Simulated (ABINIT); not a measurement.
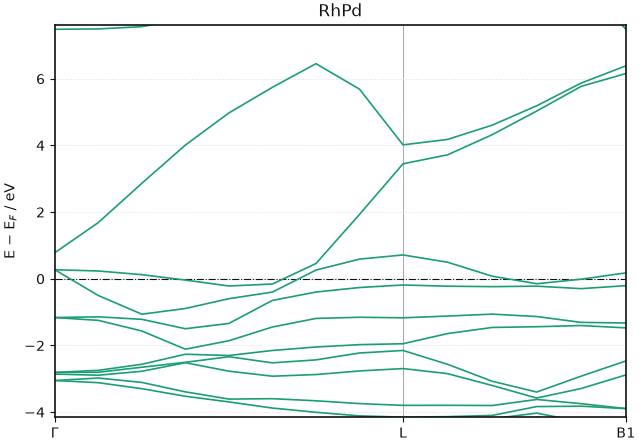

Band structure of RhPd, space group R-3m, 2 atoms in the primitive cell (a = 2.758 Å, c = 13.486 Å (hexagonal axes)). Computed with ABINIT: PBEsol, JTH PAW PBE v2.0, no spin polarisation, no spin-orbit coupling, 11×11×11 k mesh, 599 eV cutoff, Fermi-Dirac smearing of 0.05 eV. Energies are counted from the Fermi level.

A metal: 2 bands cross the Fermi level along this path. Bands cross the Fermi level on every line of the path. At B1 the nearest levels lie 0.21 eV below and 0.18 eV above the Fermi level.

The PAW data sets were made with another functional. With so many states at the Fermi level a magnetic or distorted state may lie lower. The cell is at −12 GPa in this functional. The cell comes from a database of computed structures, and whether it is the stable form of this composition wasn't checked. Bands are joined in order of energy, so crossings between the computed points show as kinks or gaps. In reduced coordinates of the cell that was run, L is (0.5, 0, 0) and B1 is (0.5, 0.188, −0.188).

Cost: the PBEsol band structure behind this (2 atoms in its input) took 4.4 min of wall time on one thread of AMD EPYC 9R45 (Zen 5). Command: `abinit run.abi > log 2>&1`. The host was shared with other jobs, which can slow a run.
